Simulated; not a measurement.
# Geometry relaxation, with input and output: Si$_{16}$S (part 6 of 6)

The same run, continued: Si$_{16}$S (slab, 17 atoms in the cell); DFT PBE, scalar-relativistic, plane waves, PAW, PAW set soft_1, spin-polarised; cutoff 420 eV, 4×4×1 k-mesh, Gaussian smearing of 0.05 eV, collinear spins. The structure derives from a Materials Project entry. The input holds or restrains some coordinates.

Geometry of the input (Å; fractional positions):
```
7.7022  0.0000  0.0000
0.0000  6.3647  0.0000
0.0000  0.0000  19.7525
Si 0.0000  0.9371  0.2025
Si 0.5000  0.9371  0.2025
Si 0.0000  0.5629  0.2025
Si 0.5000  0.5629  0.2025
Si 0.2500  0.4371  0.2588
Si 0.7500  0.4371  0.2588
Si 0.2500  0.0629  0.2588
Si 0.7500  0.0629  0.2588
Si 0.2500  0.9333  0.3721
Si 0.7500  0.9333  0.3721
Si 0.2500  0.5667  0.3721
Si 0.7500  0.5667  0.3721
Si 0.0000  0.4260  0.4178
Si 0.5000  0.4260  0.4178
Si 0.0000  0.0740  0.4178
Si 0.5000  0.0740  0.4178
S  0.2500  0.5927  0.4836
```

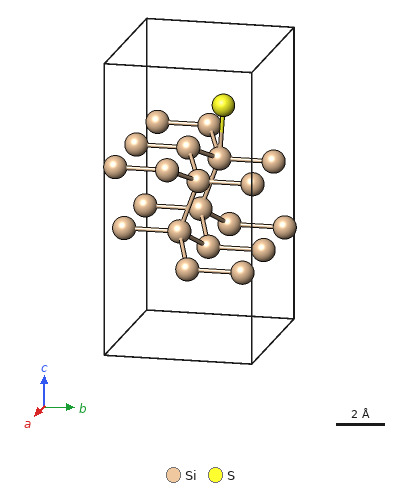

The geometry at step 3 of the log (ball-and-stick view of the cell of the calculation, with the vacuum cut short, seen slightly off an axis).

Trajectory as extended XYZ (Å, eV, eV/Å), 4 frames, from step=1 to step=4:
```
17
Lattice="7.7022 0.0000 0.0000 0.0000 6.3647 0.0000 0.0000 0.0000 19.7525" Properties=species:S:1:pos:R:3:forces:R:3 step=1 energy=-11066.79912
Si    0.0000    5.9641    4.0000   -0.0457  -0.6225   0.7023
Si    3.8511    5.9641    4.0000    0.0457  -0.6225   0.7023
Si    0.0000    3.5829    4.0000    0.1957   0.5272   0.5669
Si    3.8511    3.5829    4.0000   -0.1957   0.5272   0.5669
Si    1.9255    2.7818    5.1117    0.0000  -0.0655  -1.3309
Si    5.7766    2.7818    5.1117    0.0000  -0.0655  -0.5394
Si    1.9255    0.4005    5.1117    0.0000   0.2072  -0.6489
Si    5.7766    0.4005    5.1117    0.0000   0.0547  -0.7442
Si    1.9255    5.9402    7.3491    0.0000   0.0836  -0.5203
Si    5.7766    5.9402    7.3491    0.0000   0.2874   0.1073
Si    1.9255    3.6068    7.3491    0.0000   0.6749  -1.0604
Si    5.7766    3.6068    7.3491    0.0000   0.3819   0.0931
Si    0.0000    2.7113    8.2525    0.5538   0.2919   0.2289
Si    3.8511    2.7113    8.2525   -0.5538   0.2919   0.2289
Si    0.0000    0.4710    8.2525    0.0234  -0.6012   0.2485
Si    3.8511    0.4710    8.2525   -0.0234  -0.6012   0.2485
S     1.9255    3.7721    9.5514    0.0000  -0.7492   1.1504
17
Lattice="7.7022 0.0000 0.0000 0.0000 6.3647 0.0000 0.0000 0.0000 19.7525" Properties=species:S:1:pos:R:3:forces:R:3 step=2 energy=-11066.84638
Si    0.0000    5.9641    4.0000   -0.0484  -0.6206   0.6891
Si    3.8511    5.9641    4.0000    0.0484  -0.6206   0.6891
Si    0.0000    3.5829    4.0000    0.1956   0.5307   0.5817
Si    3.8511    3.5829    4.0000   -0.1956   0.5307   0.5817
Si    1.9255    2.7818    5.1117    0.0000  -0.0592  -1.3290
Si    5.7766    2.7818    5.1117    0.0000  -0.0754  -0.5425
Si    1.9255    0.4005    5.1117    0.0000   0.2002  -0.6473
Si    5.7766    0.4005    5.1117    0.0000   0.0521  -0.7467
Si    1.9255    5.9402    7.3491    0.0000   0.0576  -0.4449
Si    5.7766    5.9402    7.3491    0.0000   0.2813   0.1194
Si    1.9255    3.6068    7.3491    0.0000   0.6459  -0.6437
Si    5.7766    3.6068    7.3491    0.0000   0.3756   0.1125
Si    0.0000    2.7113    8.2525    0.6510   0.3344   0.2826
Si    3.8511    2.7113    8.2525   -0.6510   0.3344   0.2826
Si    0.0000    0.4710    8.2525    0.0151  -0.5963   0.2350
Si    3.8511    0.4710    8.2525   -0.0151  -0.5963   0.2350
S     1.9255    3.7721    9.6078    0.0000  -0.7745   0.5459
17
Lattice="7.7022 0.0000 0.0000 0.0000 6.3647 0.0000 0.0000 0.0000 19.7525" Properties=species:S:1:pos:R:3:forces:R:3 step=3 energy=-11066.86268
Si    0.0000    5.9641    4.0000   -0.0500  -0.6196   0.6757
Si    3.8511    5.9641    4.0000    0.0500  -0.6196   0.6757
Si    0.0000    3.5829    4.0000    0.1931   0.5350   0.5945
Si    3.8511    3.5829    4.0000   -0.1931   0.5350   0.5945
Si    1.9255    2.7818    5.1117    0.0000  -0.0523  -1.3187
Si    5.7766    2.7818    5.1117    0.0000  -0.0836  -0.5460
Si    1.9255    0.4005    5.1117    0.0000   0.1938  -0.6459
Si    5.7766    0.4005    5.1117    0.0000   0.0497  -0.7482
Si    1.9255    5.9402    7.3491    0.0000   0.0362  -0.3756
Si    5.7766    5.9402    7.3491    0.0000   0.2743   0.1298
Si    1.9255    3.6068    7.3491    0.0000   0.6091  -0.3464
Si    5.7766    3.6068    7.3491    0.0000   0.3687   0.1297
Si    0.0000    2.7113    8.2525    0.7350   0.3769   0.3379
Si    3.8511    2.7113    8.2525   -0.7350   0.3769   0.3379
Si    0.0000    0.4710    8.2525    0.0091  -0.5915   0.2212
Si    3.8511    0.4710    8.2525   -0.0091  -0.5915   0.2212
S     1.9255    3.7721    9.6628    0.0000  -0.7974   0.0626
17
Lattice="7.7022 0.0000 0.0000 0.0000 6.3647 0.0000 0.0000 0.0000 19.7525" Properties=species:S:1:pos:R:3:forces:R:3 step=4 energy=-11066.86293
Si    0.0000    5.9641    4.0000   -0.0502  -0.6195   0.6738
Si    3.8511    5.9641    4.0000    0.0502  -0.6195   0.6738
Si    0.0000    3.5829    4.0000    0.1926   0.5357   0.5963
Si    3.8511    3.5829    4.0000   -0.1926   0.5357   0.5963
Si    1.9255    2.7818    5.1117    0.0000  -0.0512  -1.3165
Si    5.7766    2.7818    5.1117    0.0000  -0.0847  -0.5466
Si    1.9255    0.4005    5.1117    0.0000   0.1928  -0.6457
Si    5.7766    0.4005    5.1117    0.0000   0.0494  -0.7483
Si    1.9255    5.9402    7.3491    0.0000   0.0333  -0.3658
Si    5.7766    5.9402    7.3491    0.0000   0.2732   0.1313
Si    1.9255    3.6068    7.3491    0.0000   0.6031  -0.3100
Si    5.7766    3.6068    7.3491    0.0000   0.3676   0.1321
Si    0.0000    2.7113    8.2525    0.7466   0.3832   0.3463
Si    3.8511    2.7113    8.2525   -0.7466   0.3832   0.3463
Si    0.0000    0.4710    8.2525    0.0084  -0.5909   0.2191
Si    3.8511    0.4710    8.2525   -0.0084  -0.5909   0.2191
S     1.9255    3.7721    9.6710    0.0000  -0.8005  -0.0013
```

Results in brief:

```json
{"quantity": "outcome", "value": "converged under the restraints of the input"}
{"quantity": "electrons treated", "value": "70"}
{"quantity": "free energy", "value": "−11066.8629 eV"}
{"quantity": "work function, top face", "value": "4.97 eV"}
{"quantity": "work function, bottom face", "value": "4.74 eV"}
{"quantity": "Fermi energy", "value": "−0.960 eV"}
{"quantity": "gap on the k-point mesh", "value": "none (metallic)"}
{"quantity": "net moment of the cell", "value": "0.00 μB"}
{"quantity": "integrated absolute moment", "value": "0.00 μB"}
{"quantity": "final volume", "value": "968.31 Å³"}
{"quantity": "work function (upper face)", "value": "4.97 eV"}
{"quantity": "largest force (length of the vector) at the end, held atoms and coordinates included", "value": "1.317 eV/Å"}
{"quantity": "hardware", "value": "4 threads of Arm Neoverse N1, 98 GiB of memory available, shared host"}
{"quantity": "wall time", "value": "6.7 min (CPU time 26 min)"}
{"quantity": "peak memory", "value": "1.8 GiB"}
```

Notes:

The electronic state found may not be the lowest one. Notes on the run: a screening estimate came out negative during mixing; starting moments were lost or changed.
